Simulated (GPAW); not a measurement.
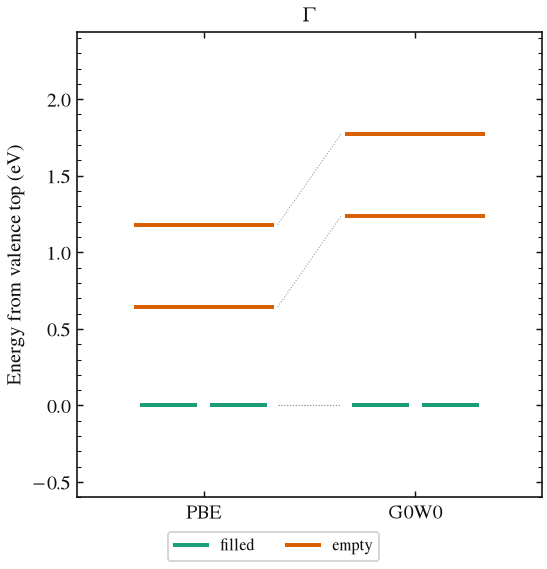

Levels at Γ in PBE and in G0W0, each set counted from its own valence top.

System: wurtzite InP, space group P6_3mc, 4 atoms in the cell; a = 4.168 Å, c = 6.840 Å (hexagonal axes). Starting point: PBE, GPAW PAW data sets (gpaw-data 1.2.1), no spin polarisation, no spin-orbit coupling, 4×4×2 k mesh, 450 eV cutoff, Fermi-Dirac smearing of 0.001 eV (GPAW 26.7.0). Many-body step: G0W0 with response cutoff 150 eV, frequency model plasmon pole and response bands 429, extrapolated in the response cutoff.

Q: By how much does the gap open?

A: Over the k points that were corrected, the smallest gap goes from 0.64 eV in PBE (direct at Γ) to 1.24 eV in G0W0 (direct at Γ), a change of +0.60 eV (+92 %).

Q: What are the quasiparticle weights at the band edges?

A: The quasiparticle weight (renormalisation factor) lies between 0.77 and 0.79 for the top filled and first empty levels.

| k point | PBE direct gap (eV) | G0W0 direct gap (eV) |
| --- | --- | --- |
| Γ | 0.64 | 1.24 |

The k mesh is coarse (spacing up to 0.46 Å⁻¹), so the values aren't converged. The quasiparticle gap is taken among the few k points that were corrected. The long-wavelength limit can be off by a per cent or two. Spin-orbit coupling is left out, which matters for In. The usual form of InP is zincblende. The mesh is finite, so these values aren't fully converged.

Run time: the GPAW run behind this (4 atoms in its input) took 21 min (wall time) on one thread of Intel Xeon Platinum 8488C (Sapphire Rapids). The host was shared with other jobs.
